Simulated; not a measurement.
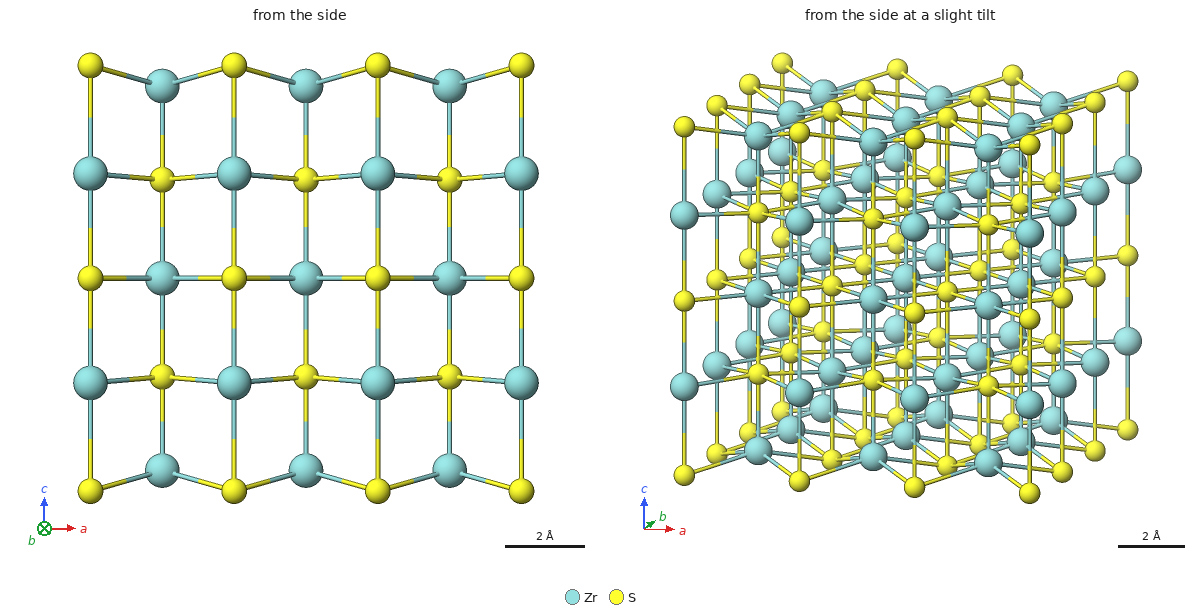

A ball-and-stick picture of a periodic slab, seen from the side and from the side at a slight tilt. The surface normal points up in side views; the vacuum is left out. 3×3 cells are drawn in the plane, with atoms at the edges repeated.

The cell holds 5 Zr, 5 S. The slab was cut from bulk ZrS (Fm-3m).

> What is its extent along the surface normal?

About 11 Å from the lowest to the highest atom.

> Give the Miller indices of the face.

(1 0 0).

Calculation details: DFT PBEsol, scalar-relativistic, plane waves, PAW; wavefunction cutoff 420 eV, the zone sampled with 10×10×1 points, Gaussian smearing of 0.1 eV, no spin polarisation.

> Predict the work functions of both surfaces.

3.35 eV on both faces.

Starting structure: a structure based on an entry of the Crystallography Open Database, from which, or from its relaxed cell, a slab was cut. The atoms were relaxed in a fixed cell with DFT PBEsol, scalar-relativistic, plane waves, PAW.

Cost: a run of the PBEsol relaxation behind this (10 atoms in its input) needed 9.4 min (wall time) on one thread of Intel Xeon at 2.5 GHz (Skylake/Cascade Lake), with a peak memory of 0.67 GiB. The host was shared, so the time is rough. The program was a development build.
